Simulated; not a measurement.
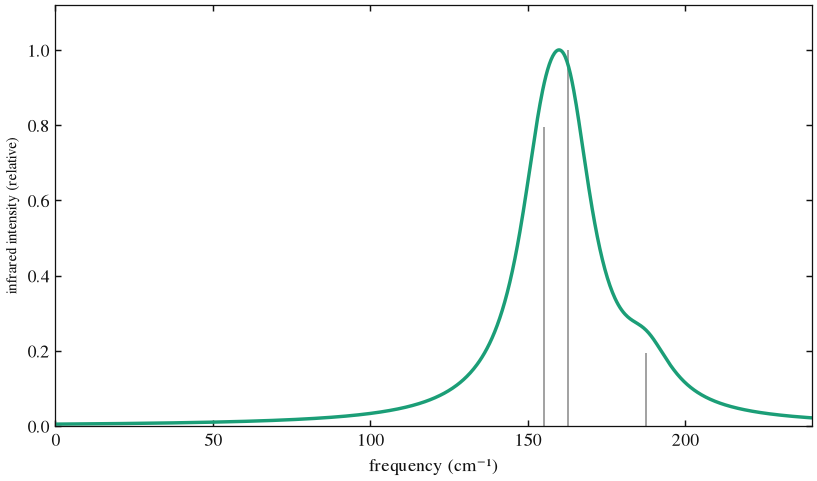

The picture above shows the infrared spectrum of the zone-centre phonons. Lines are broadened by Lorentzians of 20 cm⁻¹ full width; the spectrum is scaled to its strongest line. These are zero-field (TO) frequencies; inactive modes don't show.

Computed with an electronic-structure code: perturbation theory at the zone centre of a relaxed insulator, optical modes (intensities summed over a level), dielectric tensors and Born charges, a negative frequency is imaginary, spin-unpolarised plane waves. Level: PBEsol.

Q: For which of these solids was it computed?
A. CuRhO₂, R-3m (No. 166), 11.5 Å³/atom
B. As₂Ru, Pnnm (No. 58), 16.5 Å³/atom
C. LaCl₃, P6_3/m (No. 176), 25.8 Å³/atom
D. La₂O₃, P-3m1 (No. 164), 16.0 Å³/atom

A: C, LaCl₃: strongest line at 162.8, highest clear line at 187.7 cm⁻¹. The others give: La₂O₃, strongest line at 187.5, highest clear line at 437.7 cm⁻¹; As₂Ru, strongest line at 203.7, highest clear line at 287.7 cm⁻¹; CuRhO₂, strongest line at 580.6, highest clear line at 686.4 cm⁻¹.

For As₂Ru, limits of the calculation: response not fully shown to be converged on the k mesh.

For CuRhO₂, limits of the calculation: response not fully shown to be converged on the k mesh.

Timing: 4 timed runs behind this (PBEsol phonon) needed 79 s to 6.7 min of wall time each, on 2 threads of AMD EPYC 7R13 (Zen 3). Launch command of the longest: `dft run input.yaml --threads 2 --pin off --max-ram 20275MiB --backend cpu --events-out ev --progress --plain --runs-dir out`. The hosts were shared with other jobs. The program was a development build.
